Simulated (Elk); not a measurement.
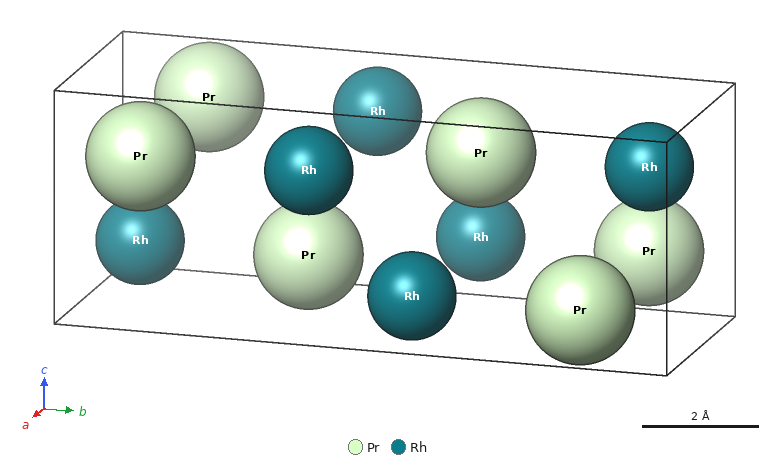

This spheres-only model is shown slightly off an axis. The conventional unit cell is drawn as a box.

Cell parameters: a = 3.980 Å, b = 11.124 Å, c = 4.202 Å, α = 90.00°, β = 90.00°, γ = 90.00°.

> What ratio of elements does the structure have?

PrRh. The cell holds 4 Pr, 4 Rh, counting shared atoms by their share.

> What are the crystal system and the lattice centring?

Base-centred orthorhombic.

> State the space group and its number.

Cmcm (No. 63), with Pr on 4c and Rh on 4c.

Origin of the cell: a structure listed in the Materials Project. Earlier steps of the study may have refined or changed the cell and positions. An electronic-structure calculation with Elk was run on it.

Time and hardware: the Elk run behind this (4 atoms in its input) took 53 min of wall time on one thread (processor not recorded).
